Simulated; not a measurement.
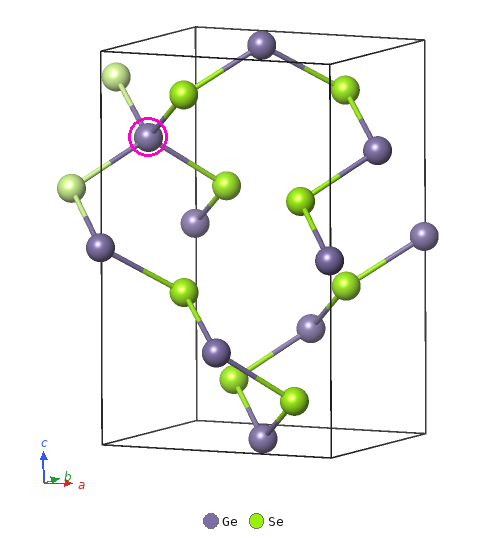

Crystal structure, ball-and-stick style, seen slightly off an axis. Lines trace the edges of the drawn cell (a repeat of the simulation cell). The neighbours of the ringed atom that lie outside the box are added in fainter colours.

The box has a = 6.04 Å, b = 5.88 Å, c = 9.63 Å, α = 90.47°, β = 90.61°, γ = 89.68°.

The bonds drawn are Ge–Se up to 2.94 Å (cut-off distances).

### Work out the formula from the picture.

GeSe2. The cell holds 4 Ge, 8 Se, counting shared atoms by their share.

### What sits at the ringed site, and what is around it?

It is a germanium atom, bonded to four Se in a distorted tetrahedral arrangement at about 2.4 to 2.5 Å.

### Describe the environment of the Se atoms.

Each Se has two Ge in a bent arrangement at about 2.3 to 2.5 Å.

### In how many dimensions do the bonds extend?

The bonds build a three-dimensional framework.

The structure comes from a structure listed in the Materials Project. The cell was then strained or its atoms displaced on purpose. An electronic-structure calculation with the program was run on it.

At this level of theory the cell isn't at rest (force components up to 1.0 eV/Å), so its distances can differ from those at equilibrium, the more so the softer the solid.

Cost: the PBE single point behind this (6 atoms in its input) took 87 s of wall time on one thread of Intel Xeon Platinum 8259CL (Skylake/Cascade Lake), with a peak memory of 0.94 GiB. Launch command: `dft run input.yaml --threads 1 --pin off --max-ram 2560MiB --backend cpu --events-out ev --progress --plain --runs-dir out`. The host was shared with other jobs. The program was a development build.
